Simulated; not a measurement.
**Al₅P₆: geometry relaxation (part 1 of 2)**

Al₅P₆ (slab, 11 atoms in the cell), computed with DFT PBE, scalar-relativistic, plane waves, PAW, no spin polarisation.

The structure derives from an entry of the Crystallography Open Database. It belongs to a series of runs on one base structure; here: (1 0 0) slab, atoms relaxed.

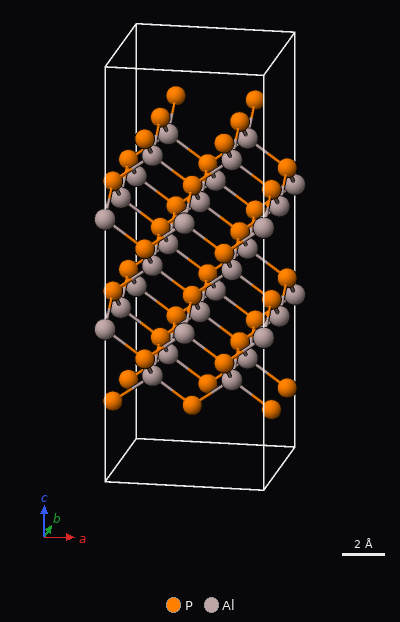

*The starting structure (ball-and-stick view of the 2 × 2 repeat of the cell, with the vacuum cut short, seen slightly off an axis). An atom can appear more than once, as a periodic image.*

Near neighbours in the periodic cell (some may lie outside the picture): P has 2 Al at 2.38 Å; Al has 4 P at 2.38 Å; P has 4 Al at 2.38 Å.

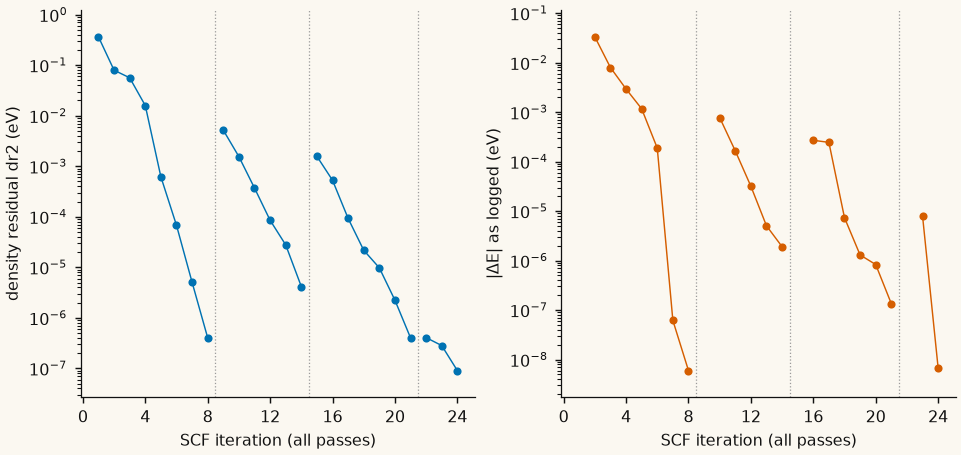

*Convergence of the self-consistent field: density residual dr2 and size of the energy change against the SCF iteration. The dotted lines part the SCF passes of the relaxation: geometry steps, rejected trials and re-solves on a re-selected basis.*

The passes take 8, 6, 7 and 3 iterations.

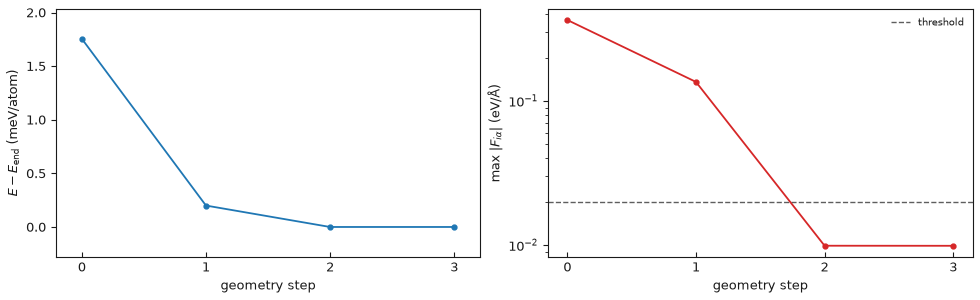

*Progress of the relaxation, step by step (the first geometry is step 0 here and step 1 in the log).*

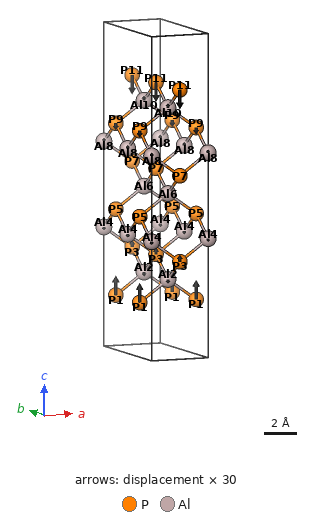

*The starting structure with the displacements as black arrows, magnified 30 times (ball-and-stick view of the 1 × 2 repeat of the cell, with the vacuum cut short, seen slightly off an axis).*

The largest moves, 0.042 Å, are those of P1 and P11. Largest moves by element: P 0.042 Å, Al 0.010 Å. The lattice vectors keep their values. Among the contacts that change: Al10–P11 2.385 → 2.355 Å, Al2–P3 2.385 → 2.399 Å, Al8–P9 2.385 → 2.372 Å, Al4–P5 2.385 → 2.389 Å. Among the angles that change: P11–Al10–P11 109.5° → 111.5°, Al2–P1–Al2 109.5° → 111.5°. The energy falls by 1.8 meV per atom in 3 geometry steps. Largest force component: 0.36 eV/Å at the start, 0.0099 eV/Å at the end. (Atoms are counted from 1 in the order of the input.)

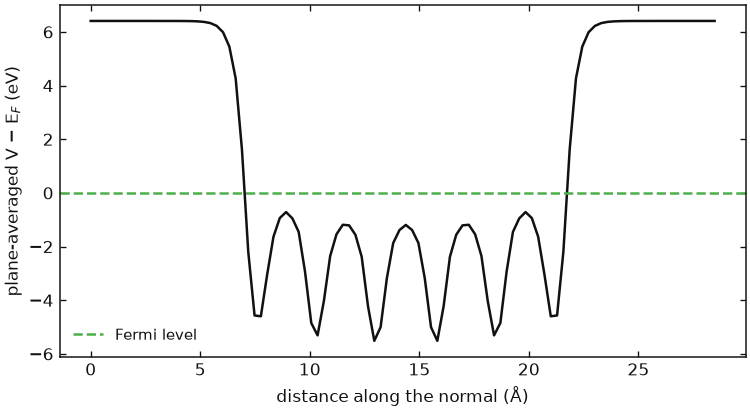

*Plane average of the electrostatic potential energy of an electron across the cell, from the Fermi level.*

The vacuum level lies 6.41 eV above the Fermi level.

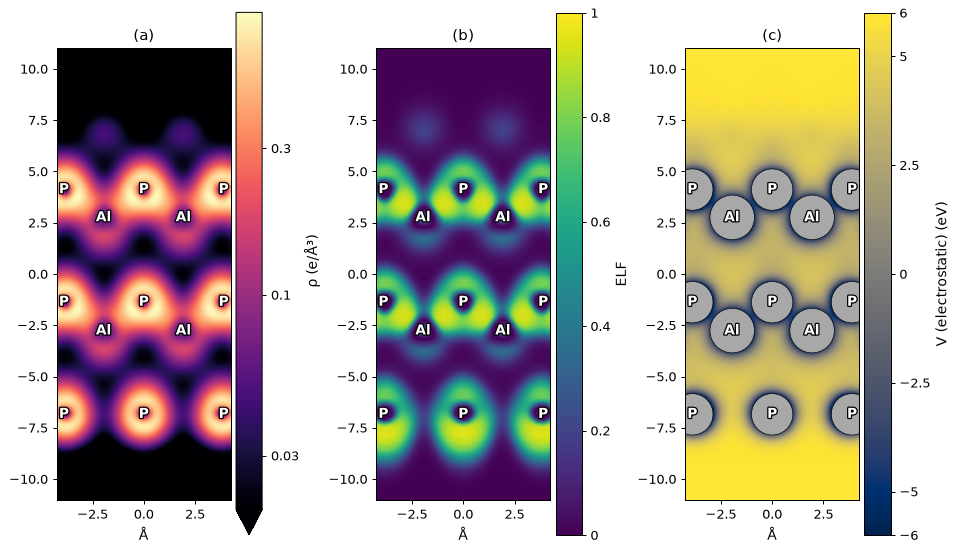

*(a) valence electron density; (b) electron localisation function; (c) electrostatic potential (local pseudopotential plus Hartree) felt by an electron on the (100) plane of the calculation cell, a cut from vacuum to vacuum. Grey discs, where drawn, cover atomic cores.*

Atoms in the plane: P and Al. Al–P (2.37 Å): the density is about 0.51 e/Å³ at the midpoint; the ELF peaks at about 0.95 between the atoms, as expected for localised, shared-pair bonding. Al–P (2.39 Å): ρ at the midpoint is about 0.5 e/Å³; the ELF peaks at about 0.95 between the atoms (a covalent bond). The density dies away to nearly zero in the vacuum. In a PAW calculation such maps are meaningful between the atoms, not at the nuclei.

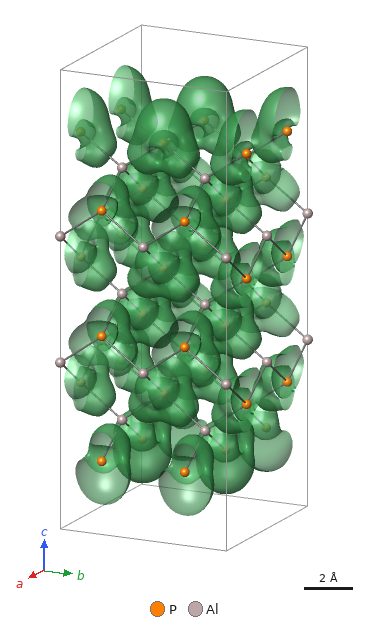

*Isosurface of the ELF at 0.7 (green), seen at an oblique angle. Only the valence region is drawn (cores and ρ < 0.01 e/Å³ removed). Sticks mark near contacts.*

Values along some short contacts: Al–P (2.36 Å): the ELF peaks at about 0.95 between the atoms, as expected for localised, shared-pair bonding. Al–P (2.40 Å): the ELF peaks at about 0.95 between the atoms (a covalent bond).

The input and output of the run follow.

The input
```yaml
crystal:
  lattice:
    - [3.8938964335, 0.0, 0.0]
    - [0.0, 3.8938964335, 0.0]
    - [0.0, 0.0, 28.7670028668]
  atoms:
    - { symbol: P, position: [0.0, 0.5, 0.2607153771] }
    - { symbol: Al, position: [0.5, 0.5, 0.3085723017] }
    - { symbol: P, position: [0.5, 0.0, 0.3564292263] }
    - { symbol: Al, position: [0.0, 0.0, 0.4042861508] }
    - { symbol: P, position: [0.0, 0.5, 0.4521430754] }
    - { symbol: Al, position: [0.5, 0.5, 0.5] }
    - { symbol: P, position: [0.5, 0.0, 0.5478569246] }
    - { symbol: Al, position: [0.0, 0.0, 0.5957138492] }
    - { symbol: P, position: [0.0, 0.5, 0.6435707737] }
    - { symbol: Al, position: [0.5, 0.5, 0.6914276983] }
    - { symbol: P, position: [0.5, 0.0, 0.7392846229] }
basis:
  ecutwfc: 420
kpoints:
  mp_grid: { grid: [7, 7, 1] }
hamiltonian:
  xc: pbe
scf:
  occupations: { method: gaussian, width: 0.05 }
output:
  forces: true
  eigenvalues: true
  write_density: true
  write_potential: true
  elf: true
  volumetric_format: npy
relax:
  adjacent_minimum: "off"
  f_tol: 0.02
  max_steps: 60
efield:
  axis: 3
  dipole_correction: true
  ramp_width: 0.04
```

Command:
```bash
dft run input.yaml --threads 1 --pin off --max-ram 2560MiB --backend cpu --events-out ev --progress --plain --runs-dir out
```

The program's output
```
Engine: dft, aarch64-unknown-linux-gnu
Pseudopotentials: kind: paw
Pseudopotential: P, paw, valence charge 5, recommended cutoff 420 eV (normal), P.paw
Pseudopotential: Al, paw, valence charge 3, recommended cutoff 420 eV (normal), Al.paw
Functional definition: PBE
  parameter kappa = 0.804
  parameter beta = 0.06672455060314922
  exchange = pbe_x(kappa = kappa, mu = beta*pi^2/3)
  correlation = pbe_c(beta = beta)
Crystal: 11 atoms, lattice volume = 436.178 Å³
Basis set: ecut = 420 eV, 8609 PW (Γ), exchange–correlation on 54×54×400 points (8 copies of the dense FFT grid, shifted against one another)
Bands: 34, of which v1, the nominal top of the filled ones, is band 23 counted from 1 (22 counted from 0)
Symmetry: 4 space group operations
k-points: 16 of 49
Non-local potential: P, projectors of the file, l = 0: 2, l = 1: 2, l = 2: 2
Non-local potential: Al, projectors of the file, l = 0: 2, l = 1: 2, l = 2: 1
PAW form: soft (Blöchl's): semilocal exchange-correlation on the pseudo side does not see the compensation charge
PAW one-centre angular grid: P, 110 points (default); XC on 64 Gauss nodes
PAW one-centre angular grid: Al, 110 points (default); XC on 64 Gauss nodes
Initial density: superposition of atomic densities (neutral atoms: chi_scale 0, normalization atom), corrected by the library's trained network
Initial wavefunctions: pseudopotential atomic-orbital guess
Functional: x = pbe(κ = 0.804, μ = 0.2195149727645171), c = pbe(β = 0.06672455060314922)
SCF iter   1: F=—  HF=-7223.917439 eV  |F-HF|=—  |Δ(HF+E_count)|=         —  Δρ=3.95e-3  dr2=3.63e-1  ethr=1.77e-3  p=0.000 e·Å  D=3.52e-15 V/Å  ΔV_dip=-0.00 eV  dr2_dipole=2.17e-10  V_vac-E_F(+/−)=6.55/6.55 eV  ⟨swp⟩=9.2  Hψ=3586  notcnv=0  defer=30
efield: sawtooth ramp at fractional position 0.9800 (placed from the atoms, in the widest stretch of the axis that holds none; the zero of the levels goes with the place), width 0.0400; the density the first Hamiltonian is built on has a dipole p = 0.000 e·Å; the dipole correction subtracts the counter field D = 3.52e-15 V/Å, which shifts the + side's vacuum level by -0.00 eV against the − side's; the planar-averaged density in the ramp window peaks in size at 9.7e-6 e/Å³
preconditioner: auto → LDOS  [metal: Δε(μ)=0.036 eV  Ē_g=7.926 eV  σ=0.050 eV  W_gap=0.36  n_scr=52 (ndim 8)  ℏωp=11.9 eV  f_vac=0.401  D(μ)=4.54/eV (n_scr^D=12)  β→1.0]
SCF iter   2: F=—  HF=-7223.884234 eV  |F-HF|=—  |Δ(HF+E_count)|=   3.32e-2  Δρ=3.93e-3  dr2=7.95e-2  ethr=8.07e-4  p=0.000 e·Å  D=9.23e-7 V/Å  ΔV_dip=-0.00 eV  dr2_dipole=2.44e-5  V_vac-E_F(+/−)=6.54/6.54 eV  ⟨swp⟩=2.8  Hψ=879  notcnv=0  defer=63
SCF iter   3: F=—  HF=-7223.876263 eV  |F-HF|=—  |Δ(HF+E_count)|=   7.97e-3  Δρ=1.49e-3  dr2=5.63e-2  ethr=1.77e-4  p=-0.000 e·Å  D=-9.97e-7 V/Å  ΔV_dip=0.00 eV  dr2_dipole=7.35e-7  V_vac-E_F(+/−)=6.49/6.49 eV  ⟨swp⟩=2.1  Hψ=784  notcnv=0  defer=81
SCF iter   4: F=—  HF=-7223.873323 eV  |F-HF|=—  |Δ(HF+E_count)|=   2.94e-3  Δρ=7.46e-4  dr2=1.59e-2  ethr=1.25e-4  p=-0.000 e·Å  D=-1.41e-6 V/Å  ΔV_dip=0.00 eV  dr2_dipole=4.06e-7  V_vac-E_F(+/−)=6.48/6.48 eV  ⟨swp⟩=1.0  Hψ=463  notcnv=0  defer=81
SCF iter   5: F=—  HF=-7223.872152 eV  |F-HF|=—  |Δ(HF+E_count)|=   1.17e-3  Δρ=1.51e-4  dr2=6.18e-4  ethr=3.54e-5  p=-0.000 e·Å  D=-1.33e-6 V/Å  ΔV_dip=0.00 eV  dr2_dipole=4.00e-8  V_vac-E_F(+/−)=6.46/6.46 eV  ⟨swp⟩=1.0  Hψ=463  notcnv=0  defer=81
SCF iter   6: F=—  HF=-7223.871964 eV  |F-HF|=—  |Δ(HF+E_count)|=   1.88e-4  Δρ=4.66e-5  dr2=6.79e-5  ethr=1.37e-6  p=-0.000 e·Å  D=-1.58e-6 V/Å  ΔV_dip=0.00 eV  dr2_dipole=1.87e-8  V_vac-E_F(+/−)=6.45/6.45 eV  ⟨swp⟩=2.1  Hψ=817  notcnv=0  defer=81
iter 7 did not close the SCF: its close was put off until two iterations running show no level that it waits for move by more than its bar (scf_convergence_deferred on its scf_iter line)
SCF iter   7: F=-7223.871961 eV  HF=-7223.871964 eV  |F-HF|=3.66e-6  |Δ(HF+E_count)|=   6.17e-8  Δρ=1.19e-5  dr2=5.06e-6  ethr=2.22e-8  p=-0.000 e·Å  D=-5.61e-7 V/Å  ΔV_dip=0.00 eV  dr2_dipole=7.66e-10  V_vac-E_F(+/−)=6.44/6.44 eV  ⟨swp⟩=21.7  Hψ=6591  notcnv=0
SCF iter   8: F=-7223.871964 eV  HF=-7223.871964 eV  |F-HF|=1.58e-7  |Δ(HF+E_count)|=   6.00e-9  Δρ=5.81e-6  dr2=4.03e-7  ethr=1.12e-8  p=-0.000 e·Å  D=-5.93e-7 V/Å  ΔV_dip=0.00 eV  dr2_dipole=6.61e-10  V_vac-E_F(+/−)=6.44/6.44 eV  ⟨swp⟩=12.2  Hψ=4518  notcnv=0
SCF 1 converged in 8 iterations: F = -7223.871964 eV  dr2 = 4.03e-7
  greatest PAW one-centre occupation: 0.818 electrons in one spin orbital (limit 2), on the P atom at site 0 (counted from 0), in its partial waves of l = 0
relax step   1: F+E_penalty+E_count = -7223.87196412 eV  Δ(F+E_penalty+E_count) = +0.000e0 eV  max|allowed force component| = 3.643e-1 eV/Å  Δτ_max = 0.0000 Å  (8 SCF iters, dr2 threshold 1.00e-5 eV, accepted)
Initial density: handed on by an earlier stage of this run
Initial wavefunctions: those handed on with the density
iter 1 solved again at ethr=1.15e-5 eV; its pass at ethr=3.10e-3 eV (dr2=5.16e-3 eV) is discarded
SCF iter   1: F=—  HF=-7223.890052 eV  |F-HF|=—  |Δ(HF+E_count)|=         —  Δρ=9.97e-4  dr2=5.18e-3  ethr=1.15e-5  p=-0.000 e·Å  D=-5.93e-7 V/Å  ΔV_dip=0.00 eV  dr2_dipole=1.01e-9  V_vac-E_F(+/−)=6.46/6.46 eV  ⟨swp⟩=2.3  Hψ=1901  notcnv=0  defer=81
efield: sawtooth ramp at fractional position 0.9800 (handed on by an earlier solve), width 0.0400; the density the first Hamiltonian is built on has a dipole p = -0.000 e·Å; the dipole correction subtracts the counter field D = -5.93e-7 V/Å, which shifts the + side's vacuum level by +0.00 eV against the − side's; the planar-averaged density in the ramp window peaks in size at 7.5e-8 e/Å³
preconditioner: auto → LDOS  [metal: Δε(μ)=0.027 eV  Ē_g=7.958 eV  σ=0.050 eV  W_gap=0.29  n_scr=52 (ndim 8)  ℏωp=11.9 eV  f_vac=0.401  D(μ)=10.22/eV (n_scr^D=62)  β→1.0]
SCF iter   2: F=—  HF=-7223.889275 eV  |F-HF|=—  |Δ(HF+E_count)|=   7.77e-4  Δρ=5.78e-4  dr2=1.55e-3  ethr=1.15e-5  p=-0.000 e·Å  D=-9.04e-9 V/Å  ΔV_dip=0.00 eV  dr2_dipole=1.47e-10  V_vac-E_F(+/−)=6.43/6.43 eV  ⟨swp⟩=2.0  Hψ=755  notcnv=0  defer=81
SCF iter   3: F=—  HF=-7223.889111 eV  |F-HF|=—  |Δ(HF+E_count)|=   1.65e-4  Δρ=1.70e-4  dr2=3.71e-4  ethr=3.45e-6  p=-0.000 e·Å  D=-2.23e-7 V/Å  ΔV_dip=0.00 eV  dr2_dipole=3.32e-10  V_vac-E_F(+/−)=6.43/6.43 eV  ⟨swp⟩=2.0  Hψ=753  notcnv=0  defer=81
SCF iter   4: F=—  HF=-7223.889079 eV  |F-HF|=—  |Δ(HF+E_count)|=   3.18e-5  Δρ=6.39e-5  dr2=8.54e-5  ethr=8.23e-7  p=-0.000 e·Å  D=-1.17e-7 V/Å  ΔV_dip=0.00 eV  dr2_dipole=1.78e-11  V_vac-E_F(+/−)=6.43/6.43 eV  ⟨swp⟩=1.4  Hψ=470  notcnv=0  defer=81
SCF iter   5: F=—  HF=-7223.889074 eV  |F-HF|=—  |Δ(HF+E_count)|=   5.05e-6  Δρ=2.95e-5  dr2=2.78e-5  ethr=1.90e-7  p=-0.000 e·Å  D=-1.21e-7 V/Å  ΔV_dip=0.00 eV  dr2_dipole=1.45e-11  V_vac-E_F(+/−)=6.42/6.42 eV  ⟨swp⟩=2.3  Hψ=645  notcnv=0  defer=81
SCF iter   6: F=-7223.889069 eV  HF=-7223.889072 eV  |F-HF|=3.15e-6  |Δ(HF+E_count)|=   1.91e-6  Δρ=1.08e-5  dr2=4.17e-6  ethr=1.84e-8  p=-0.000 e·Å  D=-5.86e-8 V/Å  ΔV_dip=0.00 eV  dr2_dipole=2.28e-13  V_vac-E_F(+/−)=6.42/6.42 eV  ⟨swp⟩=20.5  Hψ=5860  notcnv=0
SCF 2 converged in 6 iterations: F = -7223.889069 eV  dr2 = 4.17e-6
  greatest PAW one-centre occupation: 0.817 electrons in one spin orbital (limit 2), on the P atom at site 0 (counted from 0), in its partial waves of l = 0
relax step   2: F+E_penalty+E_count = -7223.88906873 eV  Δ(F+E_penalty+E_count) = -1.710e-2 eV  max|allowed force component| = 1.355e-1 eV/Å  Δτ_max = 0.0299 Å  (6 SCF iters, dr2 threshold 8.30e-6 eV, accepted)
```

Cost: the PBE relaxation behind this (11 atoms in its input) took 2.2 min (wall time) on one thread of Arm Neoverse V1, with a peak memory of 0.58 GiB. The host was shared, and the program was a development build.
